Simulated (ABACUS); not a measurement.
## Single-point calculation at one volume of an equation of state, with input and output: ZnCdSe₂ (part 1 of 2)

The run: single-point calculation at one volume of an equation of state of ZnCdSe₂ (4 atoms in the cell). Method and program: Kohn-Sham DFT of a periodic cell, PBEsol, PseudoDojo NC SR 0.4.1 PBEsol standard, no spin polarisation (ABACUS 3.10.1).

The structure derives from a Materials Project entry. It belongs to a series of runs on one base structure; here: volume scaled by 1.04.

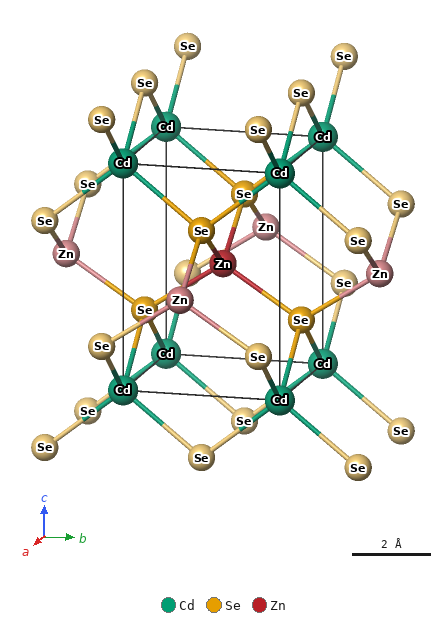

**Figure 1.** The structure as given in the input (ball-and-stick view of the cell of the calculation, seen slightly off an axis; neighbours outside the cell are drawn fainter). An atom can appear more than once, as a periodic image.

The input:
```
INPUT_PARAMETERS
suffix              ZnCdSe2
calculation         scf
basis_type          pw
pseudo_dir          ./
symmetry            1
dft_functional      pbesol
ecutwfc             103
pseudo_rcut         7
nspin               1
nbands              44
ks_solver           dav
smearing_method     fd
smearing_sigma      0.00367493
scf_thr             1e-08
scf_nmax            100
mixing_type         broyden
mixing_beta         0.7
cal_force           1
cal_stress          1
kpar                4
```

File STRU:
```
ATOMIC_SPECIES
Cd 112.4140 Cd.upf
Se 78.9710 Se.upf
Zn 65.3800 Zn.upf

LATTICE_CONSTANT
1.8897261246

LATTICE_VECTORS
4.2050697373 0.0000000000 0.0000000000
0.0000000000 4.2050697373 0.0000000000
0.0000000000 0.0000000000 6.0404283112

ATOMIC_POSITIONS
Direct

Cd
0.0
1
0.0000000000 0.0000000000 0.0000000000 1 1 1

Se
0.0
2
0.5000000000 0.0000000000 0.2739225900 1 1 1
0.0000000000 0.5000000000 0.7260774100 1 1 1

Zn
0.0
1
0.5000000000 0.5000000000 0.5000000000 1 1 1
```

File KPT:
```
K_POINTS
0
Gamma
7 7 5 0 0 0
```

Launch command:
```bash
OMP_NUM_THREADS=1 mpirun -np 4 abacus > log
```

What the program printed:
```
ABACUS v3.10.1

               Atomic-orbital Based Ab-initio Computation at UStc

 ------------------------------------------------------------------------------------

 READING GENERAL INFORMATION
                           global_out_dir = OUT.ZnCdSe2/
                           global_in_card = INPUT
                               pseudo_dir = ./
                              orbital_dir =
                                    DSIZE = 4
                                    GSIZE = 1

 READING UNITCELL INFORMATION
                                    ntype = 3
                  lattice constant (Bohr) = 1.88973
              lattice constant (Angstrom) = 1

 READING ATOM TYPE 1
                               atom label = Cd
                      L=0, number of zeta = 1
                      L=1, number of zeta = 1
                      L=2, number of zeta = 1
             number of atom for this type = 1

 READING ATOM TYPE 2
                               atom label = Se
                      L=0, number of zeta = 1
                      L=1, number of zeta = 1
                      L=2, number of zeta = 1
             number of atom for this type = 2

 READING ATOM TYPE 3
                               atom label = Zn
                      L=0, number of zeta = 1
                      L=1, number of zeta = 1
                      L=2, number of zeta = 1
             number of atom for this type = 1

                        TOTAL ATOM NUMBER = 4
DIRECT COORDINATES
    atom                   x                   y                   z     mag                  vx                  vy                  vz
taud_Cd1            0.0000000000        0.0000000000        0.0000000000  0.0000        0.0000000000        0.0000000000        0.0000000000
taud_Se1            0.5000000000        0.0000000000        0.2739225900  0.0000        0.0000000000        0.0000000000        0.0000000000
taud_Se2            0.0000000000        0.5000000000        0.7260774100  0.0000        0.0000000000        0.0000000000        0.0000000000
taud_Zn1            0.5000000000        0.5000000000        0.5000000000  0.0000        0.0000000000        0.0000000000        0.0000000000

                          Volume (Bohr^3) = 720.793
                             Volume (A^3) = 106.81

 Lattice vectors: (Cartesian coordinate: in unit of a_0)
             +4.20507                  +0                  +0
                   +0            +4.20507                  +0
                   +0                  +0            +6.04043
 Reciprocal vectors: (Cartesian coordinate: in unit of 2 pi/a_0)
            +0.237808                  -0                  +0
                   -0           +0.237808                  -0
                   +0                  -0           +0.165551
 The esolver type has been set to : ksdft_pw

                PAO radial cut off (Bohr) = 7

 Read in pseudopotential file is Cd.upf
                     pseudopotential type = NC
          exchange-correlation functional = PBESOL
                 nonlocal core correction = 1
                        valence electrons = 20
                                     lmax = 2
                           number of zeta = 4
                     number of projectors = 6
                           L of projector = 0
                           L of projector = 0
                           L of projector = 1
                           L of projector = 1
                           L of projector = 2
                           L of projector = 2
                PAO radial cut off (Bohr) = 7

 Read in pseudopotential file is Se.upf
                     pseudopotential type = NC
          exchange-correlation functional = PBESOL
                 nonlocal core correction = 1
                        valence electrons = 16
                                     lmax = 2
                           number of zeta = 3
                     number of projectors = 6
                           L of projector = 0
                           L of projector = 0
                           L of projector = 1
                           L of projector = 1
                           L of projector = 2
                           L of projector = 2
                PAO radial cut off (Bohr) = 7

 Read in pseudopotential file is Zn.upf
                     pseudopotential type = NC
          exchange-correlation functional = PBESOL
                 nonlocal core correction = 1
                        valence electrons = 20
                                     lmax = 2
                           number of zeta = 4
                     number of projectors = 6
                           L of projector = 0
                           L of projector = 0
                           L of projector = 1
                           L of projector = 1
                           L of projector = 2
                           L of projector = 2
     initial pseudo atomic orbital number = 38

 SETUP THE ELECTRONS NUMBER
            electron number of element Cd = 20
      total electron number of element Cd = 20
            electron number of element Se = 16
      total electron number of element Se = 32
            electron number of element Zn = 20
      total electron number of element Zn = 20
            AUTOSET number of electrons:  = 72
                           occupied bands = 36
                                   NBANDS = 44
                                   NLOCAL = 36

%%%%%%%%%%%%%%%%%%%%%%%%%%%%%%%%%%%%%%%%%%%%%%%%%%%%%%%%%%%%%%%%%%%%%%%%%%%%%%%%%%%%%%%%%%%%%%%%%%%%%%%%%%
 Warning: the number of valence electrons in pseudopotential > 12 for Cd: [Kr] 4d10 5s2
 Warning: the number of valence electrons in pseudopotential > 6 for Se: [Ar] 3d10 4s2 4p4
 Warning: the number of valence electrons in pseudopotential > 12 for Zn: [Ar] 3d10 4s2
 Pseudopotentials with additional electrons can yield (more) accurate outcomes, but may be less efficient.
 If you're confident that your chosen pseudopotential is appropriate, you can safely ignore this warning.
%%%%%%%%%%%%%%%%%%%%%%%%%%%%%%%%%%%%%%%%%%%%%%%%%%%%%%%%%%%%%%%%%%%%%%%%%%%%%%%%%%%%%%%%%%%%%%%%%%%%%%%%%%

 SETUP THE PLANE WAVE BASIS
 energy cutoff for charge/potential (unit:Ry) = 412
            fft grid for charge/potential = [ 54, 54, 75 ]
                        fft grid division = [ 1, 1, 1 ]
        big fft grid for charge/potential = [ 54, 54, 75 ]
                                     nbxx = 218700
                                     nrxx = 218700

 SETUP PLANE WAVES FOR CHARGE/POTENTIAL
                    number of plane waves = 101877
                         number of sticks = 2077

 PARALLEL PW FOR CHARGE/POTENTIAL
     PROC   COLUMNS(POT)             PW
        1           2077         101877
 --------------- sum -------------------
        1           2077         101877
                            number of |g| = 5887
                                  max |g| = 37.2655
                                  min |g| = 0

----------- Double Check Mixing Parameters Begin ------------
mixing_type: broyden
mixing_beta: 0.7
mixing_gg0: 1
mixing_gg0_min: 0.1
mixing_ndim: 8
----------- Double Check Mixing Parameters End ------------

 LATTICE VECTORS: (CARTESIAN COORDINATE: IN UNIT OF A0)
             +4.20507                  +0                  +0
                   +0            +4.20507                  +0
                   +0                  +0            +6.04043
                       right hand lattice = 1
                                   NORM_A = 4.20507
                                   NORM_B = 4.20507
                                   NORM_C = 6.04043
                           ALPHA (DEGREE) = 90
                           BETA  (DEGREE) = 90
                           GAMMA (DEGREE) = 90

 The lattice vectors have been changed (STRU_SIMPLE.cif)

(for optimal symmetric configuration:)
                             BRAVAIS TYPE = 5
                     BRAVAIS LATTICE NAME = 05. Tetrogonal P (simple)
                                    ibrav = 5
                                    IBRAV = 5
                                  BRAVAIS = SIMPLE TETROGONAL CELL
                       LATTICE CONSTANT A = 4.20507
                                C/A RATIO = 1.43646
Original cell was already a primitive cell.
                        ROTATION MATRICES = 16
              PURE POINT GROUP OPERATIONS = 8
                   SPACE GROUP OPERATIONS = 8
                                       C2 = 3
                                       C3 = 0
                                       C4 = 0
                                       C6 = 0
                                       S1 = 2
                                       S3 = 0
                                       S4 = 2
                                       S6 = 0
                              POINT GROUP = D_2d
                                       C2 = 3
                                       C3 = 0
                                       C4 = 0
                                       C6 = 0
                                       S1 = 2
                                       S3 = 0
                                       S4 = 2
                                       S6 = 0
               POINT GROUP IN SPACE GROUP = D_2d

 SETUP K-POINTS
                                    nspin = 1
                   Input type of k points = Monkhorst-Pack(Gamma)
                                   nkstot = 245
                       right hand lattice = 1
(for reciprocal lattice: )
                             BRAVAIS TYPE = 5
                     BRAVAIS LATTICE NAME = 05. Tetrogonal P (simple)
                                    ibrav = 5
                       right hand lattice = 1
(for k-lattice: )
                             BRAVAIS TYPE = 5
                     BRAVAIS LATTICE NAME = 05. Tetrogonal P (simple)
                                    ibrav = 5
                       right hand lattice = 1
                        ROTATION MATRICES = 16
                               nkstot_ibz = 30
K-POINTS REDUCTION ACCORDING TO SYMMETRY
     IBZ    DIRECT_X    DIRECT_Y    DIRECT_Z  WEIGHT  ibz2bz
       1  0.00000000  0.00000000  0.00000000  0.0041       0
       2  0.14285714  0.00000000  0.00000000  0.0163       1
       3  0.28571429  0.00000000  0.00000000  0.0163       2
       4  0.42857143  0.00000000  0.00000000  0.0163       3
       5  0.14285714  0.14285714  0.00000000  0.0163       8
       6  0.28571429  0.14285714  0.00000000  0.0327       9
       7  0.42857143  0.14285714  0.00000000  0.0327      10
       8  0.28571429  0.28571429  0.00000000  0.0163      16
       9  0.42857143  0.28571429  0.00000000  0.0327      17
      10  0.42857143  0.42857143  0.00000000  0.0163      24
      11  0.00000000  0.00000000  0.20000000  0.0082      49
      12  0.14285714  0.00000000  0.20000000  0.0327      50
      13  0.28571429  0.00000000  0.20000000  0.0327      51
      14  0.42857143  0.00000000  0.20000000  0.0327      52
      15  0.14285714  0.14285714  0.20000000  0.0327      57
      16  0.28571429  0.14285714  0.20000000  0.0653      58
      17  0.42857143  0.14285714  0.20000000  0.0653      59
      18  0.28571429  0.28571429  0.20000000  0.0327      65
      19  0.42857143  0.28571429  0.20000000  0.0653      66
      20  0.42857143  0.42857143  0.20000000  0.0327      73
      21  0.00000000  0.00000000  0.40000000  0.0082      98
      22  0.14285714  0.00000000  0.40000000  0.0327      99
      23  0.28571429  0.00000000  0.40000000  0.0327     100
      24  0.42857143  0.00000000  0.40000000  0.0327     101
      25  0.14285714  0.14285714  0.40000000  0.0327     106
      26  0.28571429  0.14285714  0.40000000  0.0653     107
      27  0.42857143  0.14285714  0.40000000  0.0653     108
      28  0.28571429  0.28571429  0.40000000  0.0327     114
      29  0.42857143  0.28571429  0.40000000  0.0653     115
      30  0.42857143  0.42857143  0.40000000  0.0327     122

                               nkstot now = 30
[... K-POINTS DIRECT COORDINATES: 30 rows ...]

           k-point number in this process = 8
       minimum distributed K point number = 7
[... stars of the k points ...]

[... K-POINTS CARTESIAN COORDINATES: 8 rows ...]

[... K-POINTS DIRECT COORDINATES: 8 rows ...]

 SETUP PLANE WAVES FOR WAVE FUNCTIONS
     energy cutoff for wavefunc (unit:Ry) = 103
              fft grid for wave functions = [ 54, 54, 75 ]
                    number of plane waves = 14119
                         number of sticks = 553

 PARALLEL PW FOR WAVE FUNCTIONS
     PROC   COLUMNS(POT)             PW
        1            553          14119
 --------------- sum -------------------
        1            553          14119

 SETUP NONLOCAL PSEUDOPOTENTIALS IN PLANE WAVE BASIS
 Cd non-local projectors:
 projector 1 L=0
 projector 2 L=0
 projector 3 L=1
 projector 4 L=1
 projector 5 L=2
 projector 6 L=2
 Se non-local projectors:
 projector 1 L=0
 projector 2 L=0
 projector 3 L=1
 projector 4 L=1
 projector 5 L=2
 projector 6 L=2
 Zn non-local projectors:
 projector 1 L=0
 projector 2 L=0
 projector 3 L=1
 projector 4 L=1
 projector 5 L=2
 projector 6 L=2
      TOTAL NUMBER OF NONLOCAL PROJECTORS = 72

 Init Non-Local PseudoPotential table :
 Init Non-Local-Pseudopotential done.

                                     npwx = 12752

 Make real space PAO into reciprocal space.
       max mesh points in Pseudopotential = 701
     dq(describe PAO in reciprocal space) = 0.01
                                    max q = 1222

 number of pseudo atomic orbitals for Cd is 4
WARNING: norm of atomic wavefunction # 3 of atomic type Cd is 0.999996, renormalized
WARNING: norm of atomic wavefunction # 4 of atomic type Cd is 0.997645, renormalized

 number of pseudo atomic orbitals for Se is 3
WARNING: norm of atomic wavefunction # 2 of atomic type Se is 0.999994, renormalized
WARNING: norm of atomic wavefunction # 3 of atomic type Se is 0.999458, renormalized

 number of pseudo atomic orbitals for Zn is 4
WARNING: norm of atomic wavefunction # 3 of atomic type Zn is 0.999997, renormalized
WARNING: norm of atomic wavefunction # 4 of atomic type Zn is 0.998493, renormalized

 -------------------------------------------
 SELF-CONSISTENT
 -------------------------------------------
                                 init_chg = atomic

 PW ALGORITHM --------------- ION=   1  ELEC=   1--------------------------------

 Notice: Threshold on eigenvalues was too large.
 hsover_error=0.72 > DRHO=0.152575
 Origin diag ethr = 0.01
 New diag ethr = 0.00021191

 Density error is 0.153574490241
                          Error Threshold = 0.000211909886248
----------------------------------------------------------
     Energy           Rydberg                 eV
----------------------------------------------------------
 E_KohnSham     -1252.8134894462     -17045.4019877318
 E_Harris       -1255.9231885842     -17087.7116150738
 E_Fermi        0.5401985863         7.3497788249
----------------------------------------------------------

 PW ALGORITHM --------------- ION=   1  ELEC=   2--------------------------------

 Density error is 0.0289600843467
                          Error Threshold = 0.000213297903113
----------------------------------------------------------
     Energy           Rydberg                 eV
----------------------------------------------------------
 E_KohnSham     -1252.8531303219     -17045.9413295143
 E_Harris       -1250.6305738912     -17015.7018979309
 E_Fermi        0.5577924211         7.5891552288
----------------------------------------------------------

 PW ALGORITHM --------------- ION=   1  ELEC=   3--------------------------------

 Density error is 0.00117809683569
                          Error Threshold = 4.02223393704e-05
----------------------------------------------------------
     Energy           Rydberg                 eV
----------------------------------------------------------
 E_KohnSham     -1252.8598707048     -17046.0330371290
 E_Harris       -1253.5476032550     -17055.3901185113
 E_Fermi        0.5551780778         7.5535852634
```

Cost: the PBEsol equation of state behind this (4 atoms in its input) needed 76 s of wall time on 4 MPI ranks of Intel Xeon 6975P-C (Granite Rapids). The host was shared, so the time is rough.
